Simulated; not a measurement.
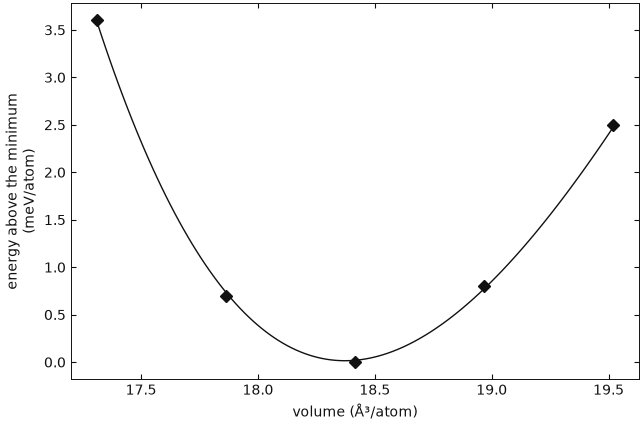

The figure shows the energy above the minimum against volume for SnO, space group Pmn2_1 (No. 31).

The given structure:
```
Sn O
1.0
     3.31561    0.00000    0.00000
     0.00000    5.70500    0.00000
     0.00000    0.00000    3.89416
Sn O
2 2
Direct
  0.00000 0.23379 0.52617
  0.50000 0.76621 0.02617
  0.00000 0.88536 0.72383
  0.50000 0.11464 0.22383
```

Method: third-order Birch-Murnaghan fit to density functional energies at scaled volumes of the given relaxed cell, shape and atoms relaxed at each volume; energies count from the fitted minimum; plane waves with PAW datasets, Γ-centred k mesh. Level: PBEsol, no spin polarisation.

wave cutoff 420 eV; k mesh 8×6×8; occupations Gaussian; smearing width 0.02 eV.

From this curve and the settings, what does the calculation give for the pressure and gap on the k mesh at the same points?

The pressure falls from 1.29 GPa at volume 17.310 Å³/atom to −0.60 GPa at 19.520 Å³/atom, and changes sign near 18.41 Å³/atom. The gap on the k mesh stays open and runs from 1.081 eV at volume 17.310 Å³/atom to 1.405 eV at 19.520 Å³/atom.

```json
{"volume (Å³/atom)": "17.310", "pressure (GPa)": "1.29", "gap on the k mesh (eV)": "1.081"}
{"volume (Å³/atom)": "17.863", "pressure (GPa)": "0.53", "gap on the k mesh (eV)": "1.160"}
{"volume (Å³/atom)": "18.415", "pressure (GPa)": "0.00", "gap on the k mesh (eV)": "1.240"}
{"volume (Å³/atom)": "18.968", "pressure (GPa)": "-0.42", "gap on the k mesh (eV)": "1.328"}
{"volume (Å³/atom)": "19.520", "pressure (GPa)": "-0.60", "gap on the k mesh (eV)": "1.405"}
```

Note: pressure derivative unusual.

Wall time of the runs with 4 atoms in the input, where recorded: PBEsol cell relaxation, 33 s; PBEsol fixed-volume relaxation (4 runs), 2 to 2.1 min each. They ran on one thread of Arm Neoverse V2. Launch command: `dft run input.yaml --threads 1 --pin off --max-ram 2560MiB --backend cpu --events-out ev --progress --plain --runs-dir out`. Each time covers all that its run computed. The hosts were shared, and the program was a development build.
